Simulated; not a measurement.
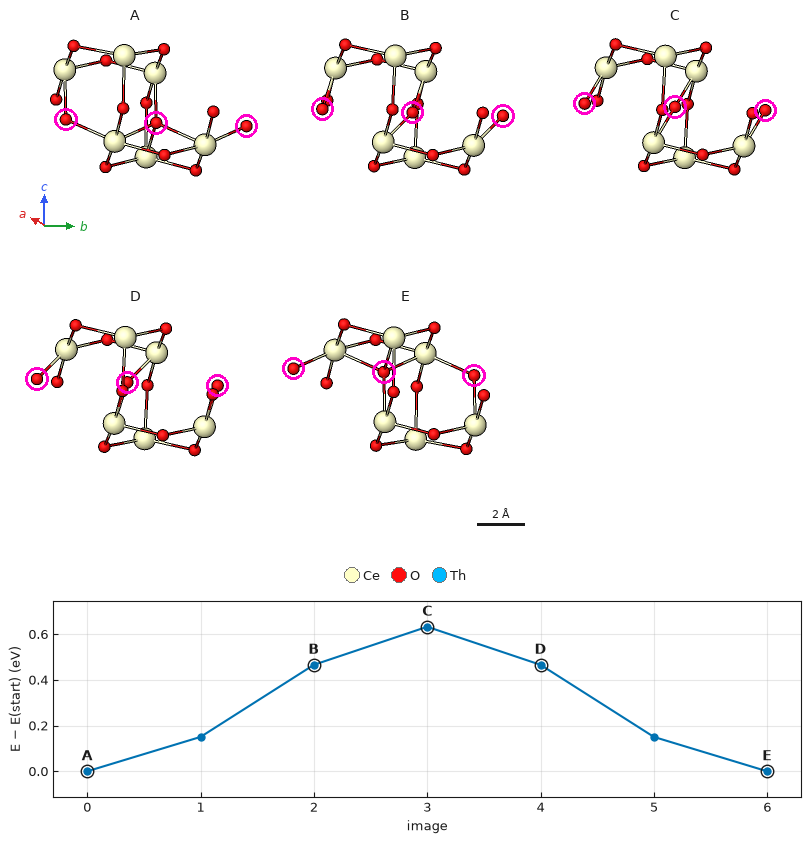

A search for the minimum-energy path of a defect cell of composition Ce$_{4}$Th$_{2}$O$_{11}$ (17 atoms in the cell) by the nudged elastic band. Images are numbered from 0 (start) to 6 (end). Frames A to E are images 0, 2, 3, 4, 6. A ball-and-stick model of the atoms within 4.2 Å of the middle of the path, seen from a free direction. The moving atom is ringed, with any periodic copies. Bonds to atoms that aren't drawn are left out.

Theory: DFT PBE, scalar-relativistic, plane waves, PAW.

The input:
```yaml
crystal:
  lattice:
    - [7.814767688, 0.0, 0.0]
    - [-1.953691922, 3.3838936712, 0.0]
    - [0.0, 0.0, 9.533352664]
  atoms:
    - { symbol: Ce, position: [0.1562079988, 0.6562079988, 0.6712988826] }
    - { symbol: Ce, position: [0.334882704, 0.334882704, 0.3239316751] }
    - { symbol: O, position: [-0.0039817997, -0.0039817997, 0.258400488] }
    - { symbol: O, position: [0.1635181915, 0.6635181915, 0.9200264708] }
    - { symbol: O, position: [0.3332928382, 0.3332928382, 0.0817383034] }
    - { symbol: O, position: [0.0165164734, 0.0165164734, 0.7427236436] }
    - { symbol: O, position: [0.1971018816, 0.6971018816, 0.4377377046] }
    - { symbol: Th, position: [-0.0015919755, -0.0015919755, 0.0051891869] }
    - { symbol: Ce, position: [0.6833953106, 0.6833953106, 0.6640082902] }
    - { symbol: Ce, position: [0.8252256915, 0.3252256915, 0.3379374075] }
    - { symbol: O, position: [0.5016744262, 0.0016744262, 0.243567481] }
    - { symbol: O, position: [0.668905304, 0.668905304, 0.9095573757] }
    - { symbol: O, position: [0.8362678687, 0.3362678687, 0.5841651719] }
    - { symbol: O, position: [0.8314236537, 0.3314236537, 0.0838441615] }
    - { symbol: O, position: [0.4830169731, -0.0169830269, 0.7306972287] }
    - { symbol: O, position: [0.641480343, 0.641480343, 0.4282462791] }
    - { symbol: Th, position: [0.4993307839, -0.0006692161, -0.0045641211] }
basis:
  ecutwfc: 420
  ecutrho_ratio: 4
kpoints:
  mp_grid: { grid: [4, 4, 2] }
hamiltonian:
  xc: pbe
scf:
  occupations: { method: gaussian, width: 0.05 }
output:
  forces: true
  stress: false
  eigenvalues: true
neb:
  images: 5
  climbing: immediate
  f_tol: 0.08
  max_iterations: 30
  order_check: false
  final_atoms:
    - { symbol: Ce, position: [0.16131025, 0.66131025, 0.67366292] }
    - { symbol: Ce, position: [0.33999065, 0.33999065, 0.32629664] }
    - { symbol: O, position: [0.0131814, 0.0131814, 0.26690193] }
    - { symbol: O, position: [0.16290224, 0.66290224, 0.91585624] }
    - { symbol: O, position: [0.33267343, 0.33267343, 0.07756704] }
    - { symbol: O, position: [-0.00547882, -0.00547882, 0.75402867] }
    - { symbol: O, position: [0.29909084, 0.29909084, 0.55985622] }
    - { symbol: Th, position: [-0.00313277, -0.00313277, 0.00216163] }
    - { symbol: Ce, position: [0.6709683, 0.6709683, 0.65966035] }
    - { symbol: Ce, position: [0.81280283, 0.31280283, 0.3335878] }
    - { symbol: O, position: [0.47968137, -0.02031863, 0.25487153] }
    - { symbol: O, position: [0.66476943, 0.66476943, 0.91375272] }
    - { symbol: O, position: [0.85471288, 0.35471288, 0.56934915] }
    - { symbol: O, position: [0.82729791, 0.32729791, 0.08803933] }
    - { symbol: O, position: [0.50017369, 0.00017369, 0.73919714] }
    - { symbol: O, position: [0.65992919, 0.65992919, 0.41343133] }
    - { symbol: Th, position: [0.49778278, -0.00221722, -0.0075965] }
```

Launched with:
```bash
dft run input.yaml --threads 8 --pin off --max-ram 12288MiB --backend cpu --events-out ev --progress --plain --runs-dir out
```

Describe the mechanism and the energy profile.

It is a vacancy jump: a nearby atom moves into the empty site and leaves its own site empty. An O atom travels furthest, 2.38 Å from end to end, along [1 −3 1], on a straight line. At the highest image its nearest neighbour (Ce) is 2.13 Å away, against 2.24 Å at the start, and the surrounding atoms stand up to 0.12 Å off the mean of their end positions. The barrier is about 0.63 eV in both directions, with image 3 at the top; the ends have the same energy. The band converged in 5 iterations. The largest component of the band force went from 2.3 to 0.039 eV/Å. The climbing image converged on the top of the path. Its curvatures weren't checked.

Limits of the set-up: the k-point mesh may be coarse for a cell with partly filled bands; the periodic images lie only 3.9 Å apart, so the values are limited by the cell's size; 4f states are treated without a Hubbard U.

The run took 9.7 min on 8 threads of Arm Neoverse V1, with other jobs on the host, peak memory 3.3 GiB.
